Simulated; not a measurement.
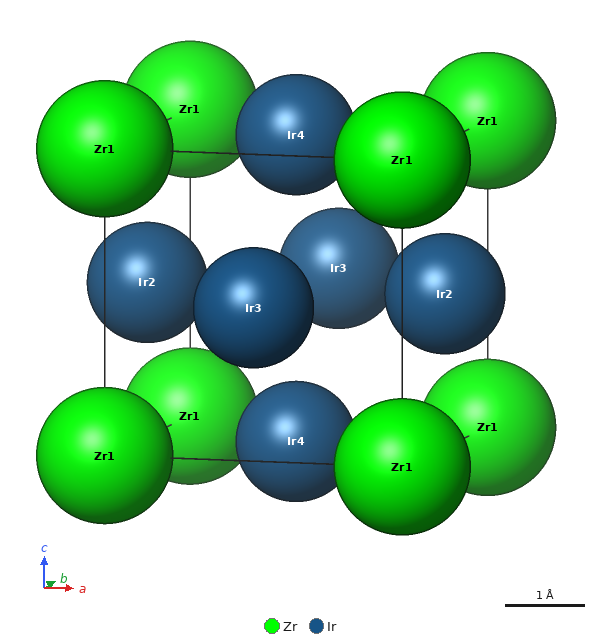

This is a symmetric starting cell of ZrIr3. Style: spheres-only. Shown: the cell of the calculation, slightly off an axis.

Method: DFT LDA, scalar-relativistic, plane waves, PAW. Settings: plane-wave cutoff 420 eV; k-point mesh 10 × 10 × 10; occupations gaussian; smearing width 0.1 eV; no spin polarisation.

Now this is done to it. All lengths are scaled by +2.0 % (volume +6.1 %), the atoms keeping their fractional coordinates. No relaxation follows. The starting cell wasn't computed here and needn't be at equilibrium, so the pressure needn't be due to the change alone.

**What does the calculation give for the changed structure?**

The pressure is −21.1 GPa (not all of it need come from the change, since the unchanged cell can be under pressure at this level too). All forces vanish by symmetry. Near-neighbour distances before and after: Ir–Zr 2.786 → 2.842 Å, Ir–Ir 2.786 → 2.842 Å. The space group stays Pm-3m (No. 221).

The changed structure in the same view:

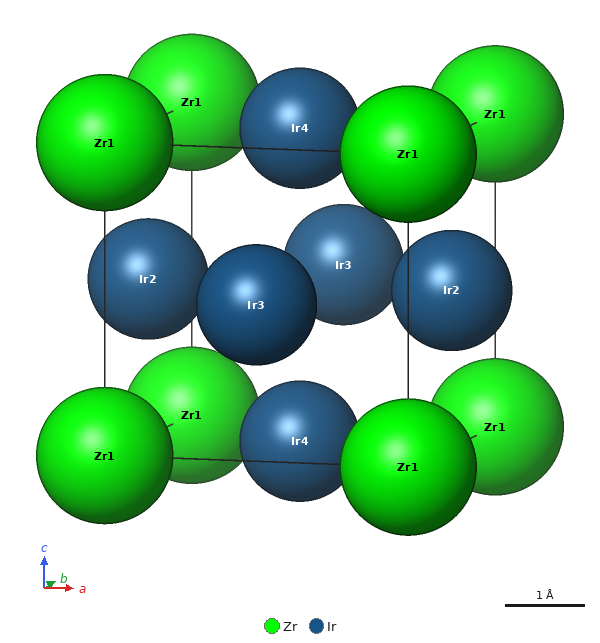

The LDA single point behind this (4 atoms in its input) needed 13 s of wall time on one thread (processor not recorded). Command: `dft run input.yaml --threads 1 --pin off --max-ram 1331MiB --backend cpu --events-out ev --progress --plain --runs-dir out`. The program was a development build.
